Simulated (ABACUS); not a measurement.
Run report: BN, geometry relaxation (part 1 of 2)

- system: BN (2 atoms in the cell)
- method: Kohn-Sham DFT of a periodic cell, B86bPBE, GBRV ultrasoft 1.5 PBE, no spin polarisation (ABACUS 3.10.1)

The structure derives from a Materials Project entry.

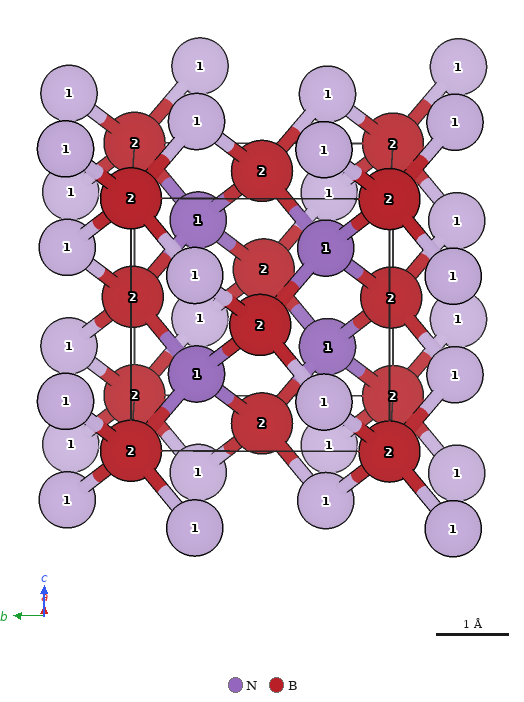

The starting structure (ball-and-stick view of the cell 4 times as large as that of the calculation, set on its symmetry axes, seen at an oblique angle; neighbours outside the cell are drawn fainter; atoms are numbered from 1 in the order of the input). Near neighbours in the crystal (not all of them lie inside the picture): N has 4 B at 1.57 Å; B has 4 N at 1.57 Å.

Input
```
INPUT_PARAMETERS
suffix              BN
calculation         cell-relax
basis_type          pw
pseudo_dir          ./
symmetry            1
dft_functional      GGA_X_B86_MGC+GGA_C_PBE
ecutwfc             40
pseudo_rcut         10
nspin               1
nbands              8
ks_solver           dav
smearing_method     fd
smearing_sigma      0.00367493
scf_thr             1e-08
scf_nmax            100
mixing_type         broyden
mixing_beta         0.7
cal_force           1
cal_stress          1
ecutrho             320
relax_nmax          60
force_thr_ev        0.005
relax_method        cg
out_stru            1
stress_thr          0.2
kpar                4
```

File STRU
```
ATOMIC_SPECIES
N 14.0070 n_pbe_v1.2.uspp.F.UPF
B 10.8100 b_pbe_v1.4.uspp.F.UPF

LATTICE_CONSTANT
4.8452022309

LATTICE_VECTORS
0.0000000000 0.7071067812 0.7071067812
0.7071067812 0.0000000000 0.7071067812
0.7071067812 0.7071067812 0.0000000000

ATOMIC_POSITIONS
Cartesian

N
0.0
1
0.3535533906 0.3535533906 0.3535533906 1 1 1

B
0.0
1
0.0000000000 0.0000000000 0.0000000000 1 1 1
```

File KPT
```
K_POINTS
0
Gamma
10 10 10 0 0 0
```

Hardware: 4 threads of Intel Xeon @ 2.50GHz (Skylake/Cascade Lake), 16 GiB of memory available, shared host.

Command:
```bash
OMP_NUM_THREADS=1 mpirun -np 4 abacus > log
```

What the program printed
```
ABACUS v3.10.1

               Atomic-orbital Based Ab-initio Computation at UStc

 ------------------------------------------------------------------------------------

 READING GENERAL INFORMATION
                           global_out_dir = OUT.BN/
                           global_in_card = INPUT
                               pseudo_dir = ./
                              orbital_dir =
                                    DSIZE = 4
                                    GSIZE = 1

 READING UNITCELL INFORMATION
                                    ntype = 2
                  lattice constant (Bohr) = 4.8452
              lattice constant (Angstrom) = 2.56397

 READING ATOM TYPE 1
                               atom label = N
                      L=0, number of zeta = 1
                      L=1, number of zeta = 1
                      L=2, number of zeta = 1
             number of atom for this type = 1

 READING ATOM TYPE 2
                               atom label = B
                      L=0, number of zeta = 1
                      L=1, number of zeta = 1
                      L=2, number of zeta = 1
             number of atom for this type = 1

                        TOTAL ATOM NUMBER = 2
CARTESIAN COORDINATES ( UNIT =       4.845202230900 Bohr ).
    atom                   x                   y                   z     mag                  vx                  vy                  vz
tauc_N1            0.3535533906        0.3535533906        0.3535533906  0.0000        0.0000000000        0.0000000000        0.0000000000
tauc_B1            0.0000000000        0.0000000000        0.0000000000  0.0000        0.0000000000        0.0000000000        0.0000000000

                          Volume (Bohr^3) = 80.4305
                             Volume (A^3) = 11.9186

 Lattice vectors: (Cartesian coordinate: in unit of a_0)
                   +0           +0.707107           +0.707107
            +0.707107                  +0           +0.707107
            +0.707107           +0.707107                  +0
 Reciprocal vectors: (Cartesian coordinate: in unit of 2 pi/a_0)
            -0.707107           +0.707107           +0.707107
            +0.707107           -0.707107           +0.707107
            +0.707107           +0.707107           -0.707107
 The esolver type has been set to : ksdft_pw

                PAO radial cut off (Bohr) = 10

 Read in pseudopotential file is n_pbe_v1.2.uspp.F.UPF
                     pseudopotential type = US
          exchange-correlation functional = PBE
                 nonlocal core correction = 1
                        valence electrons = 5
                                     lmax = 1
                           number of zeta = 2
                     number of projectors = 4
                           L of projector = 0
                           L of projector = 0
                           L of projector = 1
                           L of projector = 1
 XC functional updated to : GGA_X_B86_MGC+GGA_C_PBE
          exchange-correlation functional = GGA_X_B86_MGC+GGA_C_PBE
                PAO radial cut off (Bohr) = 10

 Read in pseudopotential file is b_pbe_v1.4.uspp.F.UPF
                     pseudopotential type = US
          exchange-correlation functional = PBE
                 nonlocal core correction = 1
                        valence electrons = 3
                                     lmax = 1
                           number of zeta = 2
                     number of projectors = 4
                           L of projector = 0
                           L of projector = 0
                           L of projector = 1
                           L of projector = 1
 XC functional updated to : GGA_X_B86_MGC+GGA_C_PBE
          exchange-correlation functional = GGA_X_B86_MGC+GGA_C_PBE
     initial pseudo atomic orbital number = 8

 SETUP THE ELECTRONS NUMBER
             electron number of element N = 5
       total electron number of element N = 5
             electron number of element B = 3
       total electron number of element B = 3
            AUTOSET number of electrons:  = 8
                           occupied bands = 4
                                   NBANDS = 8
                                   NLOCAL = 18

 SETUP THE PLANE WAVE BASIS
 energy cutoff for charge/potential (unit:Ry) = 160
            fft grid for charge/potential = [ 20, 20, 20 ]
                        fft grid division = [ 1, 1, 1 ]
        big fft grid for charge/potential = [ 27, 27, 27 ]
                                     nbxx = 19683
                                     nrxx = 8000

 SETUP PLANE WAVES FOR CHARGE/POTENTIAL
                    number of plane waves = 2733
                         number of sticks = 253

 PARALLEL PW FOR CHARGE/POTENTIAL
     PROC   COLUMNS(POT)             PW
        1            253           2733
 --------------- sum -------------------
        1            253           2733
                            number of |g| = 65
                                  max |g| = 93.5
                                  min |g| = 0

 energy cutoff for dense charge/potential (unit:Ry) = 320
      fft grid for dense charge/potential = [ 27, 27, 27 ]
                                     nrxx = 19683

 SETUP PLANE WAVES FOR dense CHARGE/POTENTIAL
                    number of plane waves = 7799
                         number of sticks = 511

 PARALLEL PW FOR dense CHARGE/POTENTIAL
     PROC   COLUMNS(POT)             PW
        1            511           7799
 --------------- sum -------------------
        1            511           7799
                            number of |g| = 129
                                  max |g| = 189.5
                                  min |g| = 0

----------- Double Check Mixing Parameters Begin ------------
mixing_type: broyden
mixing_beta: 0.7
mixing_gg0: 1
mixing_gg0_min: 0.1
mixing_ndim: 8
----------- Double Check Mixing Parameters End ------------

 LATTICE VECTORS: (CARTESIAN COORDINATE: IN UNIT OF A0)
                   +0           +0.707107           +0.707107
            +0.707107                  +0           +0.707107
            +0.707107           +0.707107                  +0
                       right hand lattice = 1
                                   NORM_A = 1
                                   NORM_B = 1
                                   NORM_C = 1
                           ALPHA (DEGREE) = 60
                           BETA  (DEGREE) = 60
                           GAMMA (DEGREE) = 60

 The lattice vectors have been changed (STRU_SIMPLE.cif)

(for optimal symmetric configuration:)
                             BRAVAIS TYPE = 3
                     BRAVAIS LATTICE NAME = 03. Cubic F (face-centered)
                                    ibrav = 3
                                    IBRAV = 3
                                  BRAVAIS = FACE CENTERED CUBIC
                       LATTICE CONSTANT A = 1.41421
Original cell was already a primitive cell.
                        ROTATION MATRICES = 48
              PURE POINT GROUP OPERATIONS = 24
                   SPACE GROUP OPERATIONS = 24
                                       C2 = 3
                                       C3 = 8
                                       C4 = 0
                                       C6 = 0
                                       S1 = 6
                                       S3 = 0
                                       S4 = 6
                                       S6 = 0
                              POINT GROUP = T_d
                                       C2 = 3
                                       C3 = 8
                                       C4 = 0
                                       C6 = 0
                                       S1 = 6
                                       S3 = 0
                                       S4 = 6
                                       S6 = 0
               POINT GROUP IN SPACE GROUP = T_d

 SETUP K-POINTS
                                    nspin = 1
                   Input type of k points = Monkhorst-Pack(Gamma)
                                   nkstot = 1000
                       right hand lattice = 1
(for reciprocal lattice: )
                             BRAVAIS TYPE = 2
                     BRAVAIS LATTICE NAME = 02. Cubic I (body-centered)
                                    ibrav = 2
                       right hand lattice = 1
(for k-lattice: )
                             BRAVAIS TYPE = 2
                     BRAVAIS LATTICE NAME = 02. Cubic I (body-centered)
                                    ibrav = 2
                       right hand lattice = 1
                        ROTATION MATRICES = 48
                               nkstot_ibz = 47
K-POINTS REDUCTION ACCORDING TO SYMMETRY
     IBZ    DIRECT_X    DIRECT_Y    DIRECT_Z  WEIGHT  ibz2bz
       1  0.00000000  0.00000000  0.00000000  0.0010       0
       2  0.10000000  0.10000000  0.10000000  0.0080       1
       3  0.20000000  0.20000000  0.20000000  0.0080       2
       4  0.30000000  0.30000000  0.30000000  0.0080       3
       5  0.40000000  0.40000000  0.40000000  0.0080       4
       6  0.50000000  0.50000000  0.50000000  0.0040       5
       7  0.10000000  0.10000000  0.00000000  0.0060      11
       8  0.20000000  0.20000000  0.10000000  0.0240      12
       9  0.30000000  0.30000000  0.20000000  0.0240      13
      10  0.40000000  0.40000000  0.30000000  0.0240      14
      11  0.50000000  0.50000000  0.40000000  0.0240      15
      12  0.50000000  0.40000000  0.40000000  0.0240      16
      13  0.40000000  0.30000000  0.30000000  0.0240      17
      14  0.30000000  0.20000000  0.20000000  0.0240      18
      15  0.10000000  0.10000000  0.20000000  0.0120      19
      16  0.20000000  0.20000000  0.00000000  0.0060      22
      17  0.30000000  0.30000000  0.10000000  0.0240      23
      18  0.40000000  0.40000000  0.20000000  0.0240      24
      19  0.50000000  0.50000000  0.30000000  0.0240      25
      20 -0.40000000  0.40000000  0.40000000  0.0240      26
      21  0.50000000  0.30000000  0.30000000  0.0240      27
      22  0.40000000  0.20000000  0.20000000  0.0120      28
      23  0.30000000  0.30000000  0.00000000  0.0060      33
      24  0.40000000  0.40000000  0.10000000  0.0240      34
      25  0.50000000  0.50000000  0.20000000  0.0240      35
      26 -0.30000000  0.40000000  0.40000000  0.0240      36
      27 -0.40000000  0.30000000  0.30000000  0.0120      37
      28  0.40000000  0.40000000  0.00000000  0.0060      44
      29  0.50000000  0.50000000  0.10000000  0.0240      45
      30 -0.20000000  0.40000000  0.40000000  0.0120      46
[... 17 further k points ...]

                               nkstot now = 47
[... K-POINTS DIRECT COORDINATES: 47 rows ...]

           k-point number in this process = 12
       minimum distributed K point number = 11
[... stars of the k points ...]

[... K-POINTS CARTESIAN COORDINATES: 12 rows ...]

[... K-POINTS DIRECT COORDINATES: 12 rows ...]

 SETUP PLANE WAVES FOR WAVE FUNCTIONS
     energy cutoff for wavefunc (unit:Ry) = 40
              fft grid for wave functions = [ 20, 20, 20 ]
                    number of plane waves = 531
                         number of sticks = 85

 PARALLEL PW FOR WAVE FUNCTIONS
     PROC   COLUMNS(POT)             PW
        1             85            531
 --------------- sum -------------------
        1             85            531

 SETUP NONLOCAL PSEUDOPOTENTIALS IN PLANE WAVE BASIS
 N non-local projectors:
 projector 1 L=0
 projector 2 L=0
 projector 3 L=1
 projector 4 L=1
 B non-local projectors:
 projector 1 L=0
 projector 2 L=0
 projector 3 L=1
 projector 4 L=1
      TOTAL NUMBER OF NONLOCAL PROJECTORS = 16

 Init Non-Local PseudoPotential table :
 Init Non-Local-Pseudopotential done.

                                     npwx = 353

 Make real space PAO into reciprocal space.
       max mesh points in Pseudopotential = 655
     dq(describe PAO in reciprocal space) = 0.01
                                    max q = 1272

 number of pseudo atomic orbitals for N is 2
WARNING: norm of atomic wavefunction # 2 of atomic type N is 0.999999, renormalized

 number of pseudo atomic orbitals for B is 2
WARNING: norm of atomic wavefunction # 1 of atomic type B is 0.999999, renormalized
WARNING: norm of atomic wavefunction # 2 of atomic type B is 0.999862, renormalized

 -------------------------------------------
 STEP OF RELAXATION : 1
 -------------------------------------------
                                 init_chg = atomic

 PW ALGORITHM --------------- ION=   1  ELEC=   1--------------------------------

 Density error is 0.224138734317
                          Error Threshold = 0.01
----------------------------------------------------------
     Energy           Rydberg                 eV
----------------------------------------------------------
 E_KohnSham     -26.6809415252       -363.0128327479
 E_Harris       -25.5948659980       -348.2360171191
 E_Fermi        0.9694526565         13.1900800695
----------------------------------------------------------

 PW ALGORITHM --------------- ION=   1  ELEC=   2--------------------------------

 Density error is 0.0634228011788
                          Error Threshold = 0.00280173417896
----------------------------------------------------------
     Energy           Rydberg                 eV
----------------------------------------------------------
 E_KohnSham     -26.7289943463       -363.6666249189
 E_Harris       -27.2359718581       -370.5644078382
 E_Fermi        0.9955515751         13.5451740738
----------------------------------------------------------

 PW ALGORITHM --------------- ION=   1  ELEC=   3--------------------------------

 Density error is 0.0019460660437
                          Error Threshold = 0.000792785014735
----------------------------------------------------------
     Energy           Rydberg                 eV
----------------------------------------------------------
 E_KohnSham     -26.7420722922       -363.8445595019
 E_Harris       -26.6487686577       -362.5750984292
 E_Fermi        1.0633871757         14.4681247699
----------------------------------------------------------

 PW ALGORITHM --------------- ION=   1  ELEC=   4--------------------------------

 Density error is 2.9131907959e-05
                          Error Threshold = 2.43258255462e-05
----------------------------------------------------------
     Energy           Rydberg                 eV
----------------------------------------------------------
 E_KohnSham     -26.7422806863       -363.8473948491
 E_Harris       -26.7336072010       -363.7293860275
 E_Fermi        1.0740465202         14.6131525916
----------------------------------------------------------

 PW ALGORITHM --------------- ION=   1  ELEC=   5--------------------------------

 Density error is 9.68488621764e-07
                          Error Threshold = 3.64148849488e-07
----------------------------------------------------------
     Energy           Rydberg                 eV
----------------------------------------------------------
 E_KohnSham     -26.7422895400       -363.8475153098
 E_Harris       -26.7442907107       -363.8747426347
 E_Fermi        1.0744977390         14.6192917382
----------------------------------------------------------

 PW ALGORITHM --------------- ION=   1  ELEC=   6--------------------------------

 Density error is 1.87236370662e-08
                          Error Threshold = 1.21061077721e-08
----------------------------------------------------------
     Energy           Rydberg                 eV
----------------------------------------------------------
 E_KohnSham     -26.7422897507       -363.8475181767
 E_Harris       -26.7423354974       -363.8481405921
 E_Fermi        1.0744249755         14.6183017400
----------------------------------------------------------

 PW ALGORITHM --------------- ION=   1  ELEC=   7--------------------------------
```
